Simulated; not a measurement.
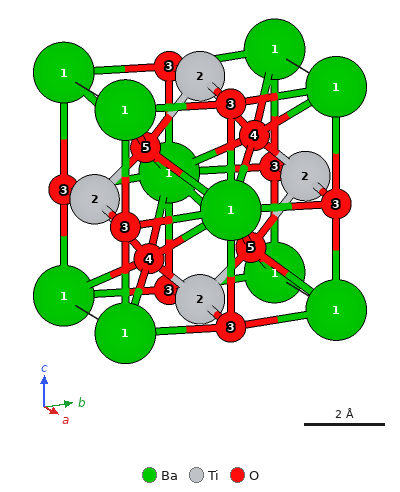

**Figure 1.** The structure (ball-and-stick view of the cell 2 times as large as that of the calculation, set on its symmetry axes, seen slightly off an axis; atoms are numbered from 1 in the order of the input).

# Band-structure calculation of BaTiO3 (part 1 of 2)

BaTiO3 (Amm2, 5 atoms in the cell), computed with DFT r2SCAN, scalar-relativistic, plane waves, PAW, spin-polarised.

The structure derives from an entry of the Crystallography Open Database. Figures and captions count atoms from 1; the log counts them from 0 in places.

**Output**
```
scf.n_extra_bands = 12 over 20 filled bands (N_el = 40.0): the run solves 32 bands
Engine: dft, x86_64-unknown-linux-gnu
Pseudopotentials: kind: paw
Pseudopotential: Ba, paw, valence charge 10, recommended cutoff 500 eV (meta_gga), Ba.paw
Pseudopotential: Ti, paw, valence charge 12, recommended cutoff 500 eV (meta_gga), Ti.paw
Pseudopotential: O, paw, valence charge 6, recommended cutoff 500 eV (meta_gga), O.paw
Functional definition: r2SCAN
  parameter k0 = 0.174
  parameter k1 = 0.065
  parameter a1 = 4.9479
  exchange = r2scan_x(k0 = k0, k1 = k1, a1 = a1)
  correlation = r2scan_c
Crystal: 5 atoms, lattice volume = 66.963 Å³
Basis set: ecut = 500 eV, 1719 PW (Γ), exchange–correlation on 120×120×120 points (64 copies of the dense FFT grid, shifted against one another)
Bands: 32, of which v1, the nominal top of the filled ones, is band 20 counted from 1 (19 counted from 0)
Symmetry: 4 space group operations
Space group: Amm2 (ITA 38), of the structure as read, at distance tolerance 4.1e-5 Å
Magnetic group: BNS 38.187 (UNI 285), of the structure as read, at distance tolerance 4.1e-5 Å
k-points: 105 of 512 (time reversal used)
Non-local potential: Ba, projectors of the file, l = 0: 3, l = 1: 2, l = 2: 2, l = 3: 2
Non-local potential: Ti, projectors of the file, l = 0: 3, l = 1: 2, l = 2: 3, l = 3: 1
Non-local potential: O, projectors of the file, l = 0: 2, l = 1: 2, l = 2: 1
PAW form: soft (Blöchl's): semilocal exchange-correlation on the pseudo side does not see the compensation charge
PAW frozen core: Ba, regenerated for the run's functional (the file was generated under x = pbe(κ = 0.804, μ = 0.2195149727645171), c = pbe(β = 0.06672455060314922))
PAW frozen core: Ti, regenerated for the run's functional (the file was generated under x = pbe(κ = 0.804, μ = 0.2195149727645171), c = pbe(β = 0.06672455060314922))
PAW frozen core: O, regenerated for the run's functional (the file was generated under x = pbe(κ = 0.804, μ = 0.2195149727645171), c = pbe(β = 0.06672455060314922))
PAW one-centre angular grid: Ba, 302 points (default); XC on 160 Gauss nodes
PAW one-centre angular grid: Ti, 590 points (default); XC on 160 Gauss nodes
PAW one-centre angular grid: O, 302 points (default); XC on 160 Gauss nodes
Initial density: superposition of atomic densities (chi_scale 0.1, normalization cell, long waves kept (reshape's long-wave potential 0.00 eV rms))
Starting moments: Σ|m| = 1 μB on 1 of 5 sites
Initial wavefunctions: pseudopotential atomic-orbital guess
Functional: x = r2scan, c = r2scan; τ floored in thin density (d = 2e-4 eV/Å³)
SCF iter   1: F=—  HF=-10183.777958 eV  |F-HF|=—  |Δ(HF+E_count)|=         —  Δρ=4.21e-2 (↑4.21e-2 ↓2.42e-2)  dr2=1.99e0  dr2_τ=7.01e-2  dr2_m=3.06e-1  M=0.000 μB ∫|m|=0.454 μB  β_m=0.30  ethr=3.10e-3  ⟨swp⟩=7.5  Hψ=37609  notcnv=0  defer=64
Mixer restart at iter 1: flushing history
preconditioner: auto → Resta (q_TF=auto, 2.504 Å⁻¹)  ε∞=4.0  [insulator: Δε(μ)=2.704 eV  Ē_g=14.427 eV  σ=0.020 eV  W_gap=1.00  n_scr=18 (ndim 8)  ℏωp=24.9 eV  f_vac=0.000  D(μ)=0.00/eV (n_scr^D=0)  ε∞_Penn≈4.0]
spin=Collinear: Resta preconditioning applied to the charge; magnetization (m = ρ↑ − ρ↓) channel mixes plain (no charge-response kernel on spin).
SCF iter   2: F=—  HF=-10183.757766 eV  |F-HF|=—  |Δ(HF+E_count)|=   2.02e-2  Δρ=2.89e-2 (↑2.89e-2 ↓1.91e-2)  dr2=9.37e-1  dr2_τ=9.45e-3  dr2_m=1.61e-1  M=0.000 μB ∫|m|=0.419 μB  β_m=0.30  ethr=3.10e-3  ⟨swp⟩=2.0  Hψ=9568  notcnv=0  defer=1365  κ⁻¹=1.0e0(r=1)
SCF iter   3: F=—  HF=-10183.698539 eV  |F-HF|=—  |Δ(HF+E_count)|=   5.92e-2  Δρ=1.23e-2 (↑8.94e-3 ↓1.23e-2)  dr2=1.45e-1  dr2_τ=3.49e-3  dr2_m=2.57e-2  M=0.000 μB ∫|m|=0.281 μB  β_m=0.30  ethr=2.34e-3  ⟨swp⟩=3.4  Hψ=11926  notcnv=0  defer=1365  κ⁻¹=6.8e-2(r=2)
SCF iter   4: F=—  HF=-10183.785369 eV  |F-HF|=—  |Δ(HF+E_count)|=         —  Δρ=9.74e-3 (↑5.83e-3 ↓9.74e-3)  dr2=5.60e-2  dr2_τ=1.47e-3  dr2_m=2.31e-2  M=0.000 μB ∫|m|=0.131 μB  β_m=0.30  ethr=3.63e-4  ⟨swp⟩=2.2  Hψ=8885  notcnv=0  defer=1371
Mixer restart at iter 4: flushing history
SCF iter   5: F=—  HF=-10183.799624 eV  |F-HF|=—  |Δ(HF+E_count)|=   1.43e-2  Δρ=7.15e-3 (↑4.62e-3 ↓7.15e-3)  dr2=3.10e-2  dr2_τ=6.49e-4  dr2_m=1.36e-2  M=0.000 μB ∫|m|=0.107 μB  β_m=0.30  ethr=1.40e-4  ⟨swp⟩=2.0  Hψ=7891  notcnv=0  defer=1373  κ⁻¹=1.0e0(r=1)
SCF iter   6: F=—  HF=-10183.816794 eV  |F-HF|=—  |Δ(HF+E_count)|=   1.72e-2  Δρ=1.74e-3 (↑1.74e-3 ↓1.05e-3)  dr2=1.79e-3  dr2_τ=4.86e-5  dr2_m=6.39e-4  M=0.000 μB ∫|m|=0.039 μB  β_m=0.30  ethr=7.74e-5  ⟨swp⟩=2.8  Hψ=12854  notcnv=0  defer=1376  κ⁻¹=5.2e-3(r=2)
SCF iter   7: F=—  HF=-10183.817180 eV  |F-HF|=—  |Δ(HF+E_count)|=   3.86e-4  Δρ=7.27e-4 (↑6.95e-4 ↓7.27e-4)  dr2=2.65e-4  dr2_τ=1.41e-5  dr2_m=2.01e-4  M=0.000 μB ∫|m|=0.023 μB  β_m=0.30  ethr=4.48e-6  ⟨swp⟩=2.6  Hψ=11738  notcnv=0  defer=1376  κ⁻¹=2.6e-3(r=3)
SCF iter   8: F=—  HF=-10183.817348 eV  |F-HF|=—  |Δ(HF+E_count)|=   1.68e-4  Δρ=4.73e-4 (↑4.37e-4 ↓4.73e-4)  dr2=8.42e-5  dr2_τ=6.06e-6  dr2_m=8.81e-5  M=0.000 μB ∫|m|=0.014 μB  β_m=0.30  ethr=6.63e-7  ⟨swp⟩=2.0  Hψ=9549  notcnv=0  defer=1376  κ⁻¹=9.9e-4(r=4)
SCF iter   9: F=—  HF=-10183.817540 eV  |F-HF|=—  |Δ(HF+E_count)|=   1.92e-4  Δρ=1.59e-4 (↑1.59e-4 ↓1.19e-4)  dr2=7.02e-6  dr2_τ=5.45e-7  dr2_m=9.39e-6  M=0.000 μB ∫|m|=0.005 μB  β_m=0.30  ethr=2.10e-7  ⟨swp⟩=2.0  Hψ=11948  notcnv=0  defer=1376  κ⁻¹=7.1e-5(r=5)
SCF iter  10: F=—  HF=-10183.817549 eV  |F-HF|=—  |Δ(HF+E_count)|=   9.24e-6  Δρ=1.03e-4 (↑1.03e-4 ↓1.00e-4)  dr2=3.65e-6  dr2_τ=2.71e-7  dr2_m=4.85e-6  M=0.000 μB ∫|m|=0.004 μB  β_m=0.30  ethr=1.76e-8  ⟨swp⟩=1.9  Hψ=9319  notcnv=0  defer=1376  κ⁻¹=1.9e-5(r=6)
SCF iter  11: F=—  HF=-10183.817552 eV  |F-HF|=—  |Δ(HF+E_count)|=   2.72e-6  Δρ=3.35e-5 (↑2.81e-5 ↓3.35e-5)  dr2=6.63e-7  dr2_τ=1.69e-8  dr2_m=4.33e-7  M=0.000 μB ∫|m|=0.001 μB  β_m=0.30  ethr=9.13e-9  ⟨swp⟩=2.0  Hψ=10920  notcnv=0  defer=1376  κ⁻¹=1.5e-6(r=7)
SCF iter  12: F=—  HF=-10183.817552 eV  |F-HF|=—  |Δ(HF+E_count)|=   1.69e-7  Δρ=1.19e-5 (↑8.18e-6 ↓1.19e-5)  dr2=1.62e-7  dr2_τ=5.42e-9  dr2_m=1.77e-8  M=0.000 μB ∫|m|=0.000 μB  β_m=0.30  ethr=1.66e-9  ⟨swp⟩=2.0  Hψ=10736  notcnv=0  defer=1376  κ⁻¹=9.9e-8(r=8)
SCF iter  13: F=—  HF=-10183.817552 eV  |F-HF|=—  |Δ(HF+E_count)|=   1.07e-7  Δρ=7.97e-6 (↑7.04e-6 ↓7.97e-6)  dr2=6.07e-8  dr2_τ=2.78e-9  dr2_m=1.01e-8  M=0.000 μB ∫|m|=0.000 μB  β_m=0.30  ethr=4.05e-10  ⟨swp⟩=1.2  Hψ=6802  notcnv=0  defer=1376  κ⁻¹=7.7e-8(r=8)
SCF iter  14: F=—  HF=-10183.817553 eV  |F-HF|=—  |Δ(HF+E_count)|=   1.25e-7  Δρ=1.77e-6 (↑1.77e-6 ↓1.18e-6)  dr2=2.32e-9  dr2_τ=7.70e-11  dr2_m=5.19e-10  M=0.000 μB ∫|m|=0.000 μB  β_m=0.30  ethr=1.52e-10  ⟨swp⟩=2.0  Hψ=10809  notcnv=0  defer=1376  κ⁻¹=2.3e-7(r=8)
SCF iter  15: F=—  HF=-10183.817553 eV  |F-HF|=—  |Δ(HF+E_count)|=   1.16e-9  Δρ=9.70e-7 (↑9.70e-7 ↓7.10e-7)  dr2=7.54e-10  dr2_τ=3.66e-11  dr2_m=1.05e-10  M=0.000 μB ∫|m|=0.000 μB  β_m=0.30  ethr=5.81e-12  ⟨swp⟩=2.3  Hψ=10791  notcnv=0  defer=1376  κ⁻¹=4.2e-7(r=8)
SCF iter  16: F=-10183.817553 eV  HF=-10183.817553 eV  |F-HF|=6.60e-10  |Δ(HF+E_count)|=   5.47e-9  Δρ=5.23e-7 (↑5.23e-7 ↓4.92e-7)  dr2=8.81e-10  dr2_τ=1.24e-11  dr2_m=3.16e-12  M=0.000 μB ∫|m|=0.000 μB  ethr=1.88e-12  ⟨swp⟩=12.4  Hψ=50118  notcnv=0
SCF 1 converged in 16 iterations: F = -10183.817553 eV  dr2 = 8.81e-10
  greatest PAW one-centre occupation: 0.999 electrons in one spin orbital (limit 2), on the Ti atom at site 1 (counted from 0), in its partial waves of l = 1
```

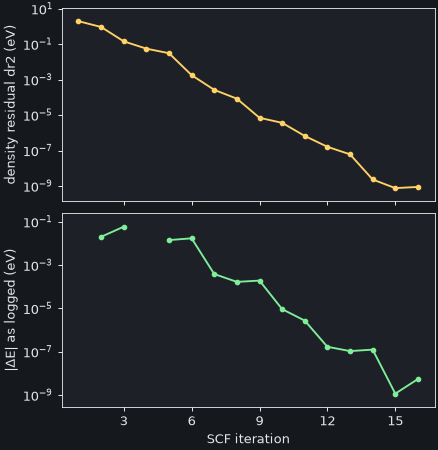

**Figure 2.** Convergence of the self-consistent field: density residual dr2 and size of the energy change against the SCF iteration. The residual falls almost steadily, with no more than small rises.

```
WARN: the starting moments were not kept: the SCF closed with an absolute magnetisation of 2.0e-6 μB, where they sum to 1 μB in size (1 site). That is at most 0.1 of that sum. Measured as dr2_m measures the in/out step, that magnetisation stands 1.3e-12 eV from none, at or under the dr2_threshold of 1.0e-7 eV: it is no larger than a step whose dr2_m would equal this threshold. The system may hold no moment; this SCF shows only that its start led to no more than that. To try another start: raise the starting moments (crystal.atoms[].spin, magnetization.per_species, magnetization.initial_magnetization, or on a non-collinear deck that types none of these the spinor_matrix: blocks that start its atoms; where the total moment is fixed, keep their sum and leave initial_magnetization as it is; typed ones take the place of any that the run laid by itself, positive ones on a crystal's lanthanoids without a Hubbard term where scf.initial_density.shell_occupations: [] is typed) or, if the notice of its spin-set hold's release reads "site moments contracting" or "site moments show no strong build", lengthen the hold (scf.mixing.spin_hold: { on: { confirm: 4 } }). Each may lead to a state that holds a moment. A second SCF, from the converged charge density, with the starting moments and any scf.initial_density.shell_occupations laid on it anew, would have followed, and was not run: the deck does not ask for one (magnetization.retry_lost_moments is false, the default). To let it run, set magnetization.retry_lost_moments: true and run the deck again, where that key's refused combinations let it; where memory then withholds it, that run's warning says so.
this state was not tested for a lower state beside it, because the mixer in use, unlike msr1, does not test its closes by its own steps (another_mixer; see scf.mixing.algorithm and scf.lower_state_search)
NSCF: frozen V_eff on 158 k-points
NSCF: frozen V_eff on 301 k-points
SCF converged after 16 iterations
Magnetization: 0.0000 μB (20.0000 up, 20.0000 down)
Absolute magnetization: 0.0000 μB (∫|ρ↑−ρ↓|, with the PAW one-centre terms)
Spin contamination: 0.0000 ħ² per cell (⟨S²⟩ above its minimum at these occupations)
Per-site moments (μB) at R_I (Å): [(3.127913841578178e-8, 1.1443265268755063), (1.9298083582809372e-7, 0.7614609189610154), (1.7598678778487134e-7, 0.8250835785770742), (-4.794530057318525e-7, 0.7614609189610154), (-4.794530058570863e-7, 0.7614609189610154)]
Free energy (F): -10183.817553 eV
Harris-Foulkes:  -10183.817553 eV  (|F-HF|=6.60e-10)
Internal energy: -10183.817553 eV  (E = F + TS)
E sigma→0 (E₀):  -10183.817553 eV
Fermi energy:    10.768877 eV
--- Per-component energies (eV) ---
  E_band       = -197.156678
  E_kinetic    = 971.889419
  E_local      = -2182.884683  (includes V_loc(G=0)·N_el)
  E_nonlocal   = 199.790461
  E_hartree    = 850.836606
  E_xc         = -474.541876
  E_vxc        = -603.403304  (∫ρ·V_xc dr)
  E_paw        = -6785.079094  (= ΣΔE_a)
  E_vpaw       = -321.173283  (= ΣTr[D̂ρ^β])
  E_aug_tail   = 0.003095  (compensation charges beyond the density's cutoff)
  E_vtau       = 36.947849  (kinetic-family band-sum trace: ∫τ·v_τ [+ j·A + Jᵃ·Aᵃ] dr)
  E_ewald      = -2763.552617
  E_core_change = -0.278864  (= ΣΔE_core)
  E_smearing   = -0.000000  (= −TS)
  E_closure    = 0.000000  (closes the sum)
  Σ components = -10183.817553   (vs F -10183.817553, Δ=0.00e0)
--- Forces (eV/Å), atoms counted from 1 ---
  atom   1  Ba    -0.00000000     0.00000000    -0.02177398
  atom   2  Ti    -0.00000000     0.00000000     0.06233448
  atom   3  O      0.00000000     0.00000000     0.05927222
  atom   4  O      0.00000000     0.10672744    -0.04988112
  atom   5  O     -0.00000000    -0.10672744    -0.04988112
  max |Σ_I F_I| component: 7.05e-5 eV/Å
--- Stress (GPa, compression-positive) ---
       -3.141039      -0.000000      -0.000000
       -0.000000      -3.271147      -0.000000
       -0.000000      -0.000000      -3.153656
  P = ⅓ Tr σ = -3.1886 GPa (-31.886 kbar)
--- Band table (eV; the first three rows and the last of 210) ---
```

Time and hardware: the r2SCAN single point behind this (5 atoms in its input) took 5.8 min (wall time) on one thread of Intel Xeon Platinum 8488C (Sapphire Rapids), with a peak memory of 1.1 GiB. The command was `dft run input.yaml --threads 1 --pin off --max-ram 2560MiB --backend cpu --events-out ev --progress --plain --runs-dir out`. The host was shared, and the program was a development build.
